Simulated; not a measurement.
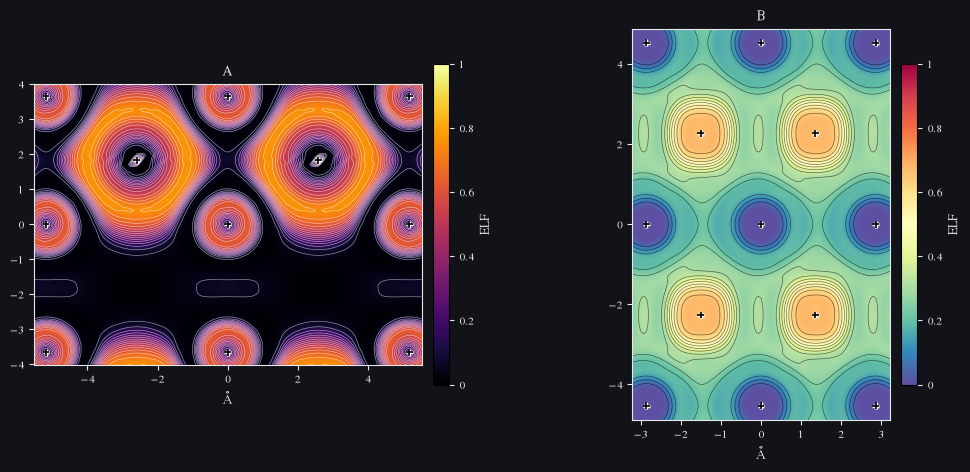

The ELF of 2 systems, each on a plane through atoms (crosses mark nuclei in the plane).

All numbers below come from DFT PBEsol, scalar-relativistic, plane waves, PAW.

System 1: Na₂Te, the (100) plane of the conventional cell. Space group Immm; changed on purpose from its base cell (strain +0.0050 x Voigt [0, 0, 0, 1, 0, 0], atoms carried along).

System 2: ZnPt, the (110) plane of the conventional cell. Space group Pmm2; changed on purpose from its base cell (all Pt atoms moved +0.075 Å, as atom 2 along Cartesian [0 1 0]); computed pressure about −6 GPa in this cell.

```
Zn Pt
1.0
     2.86400    0.00000    0.00000
     0.00000    0.00000    3.51000
     0.00000   -2.86400    0.00000
Zn Pt
1 1
Cartesian
  1.4320 -1.4320 1.7550
  0.0000 -2.7890 0.0000
```

Q: Match each panel to its system.

A: Panel A is system 1, Na₂Te: the plane holds Na and Te. Na–Te (3.17 Å): the ELF peaks at about 0.75 in the valence shell of Te, 1.4 Å from its nucleus, and is about 0.70 at the midpoint. Panel B is system 2, ZnPt: the plane holds Zn and Pt. Zn–Pt (2.64 Å): the ELF is about 0.30 at the midpoint: no shared electron pair shows on this line.

Cost: of two timed runs behind this (PBEsol single point; inputs of 2 to 3 atoms), the shorter took 6.8 s of wall time and the longer 45 s, on one thread of Arm Neoverse V1. Launch command: `dft run input.yaml --threads 1 --pin off --max-ram 2560MiB --backend cpu --events-out ev --progress --plain --runs-dir out`. The hosts were shared with other jobs. The program was a development build.
